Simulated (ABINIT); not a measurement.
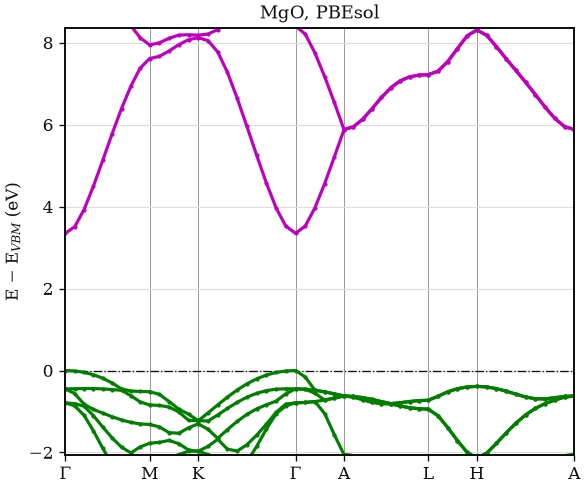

Band structure. Energies are counted from the top of the valence band. The path runs straight from each named point to the next.

Calculation on wurtzite MgO, space group P6_3mc (No. 186), 4 atoms in the cell; a = 3.308 Å, c = 4.983 Å (hexagonal axes).

Level of theory: PBEsol, JTH PAW PBE v2.0, no spin polarisation, no spin-orbit coupling, 9×9×6 k mesh, 626 eV cutoff, Fermi-Dirac smearing of 0.05 eV; code ABINIT 10.8.3 (patched build).

Is there a gap? Give its size, its kind and where the band edges lie.

Answer. The bands leave a gap. The gap along this path is 3.35 eV and direct: both edges lie at Γ.

What are the direct gaps at L, M and Γ?

Answer. The direct gaps are 7.95 eV at L, 8.13 eV at M and 3.35 eV at Γ.

How much do the top valence band and the lowest conduction band disperse along the path?

Answer. The top valence band spans 1.2 eV and the lowest conduction band 5.0 eV.

The PAW data sets were made with another functional. LDA, GGA and most meta-GGA functionals understate gaps. The usual form of MgO is rocksalt.

A run of the PBEsol band structure behind this (4 atoms in its input) took 54 s (wall time) on one thread of AMD EPYC 9R45 (Zen 5). Command: `abinit run.abi > log 2>&1`. The host was shared with other jobs.
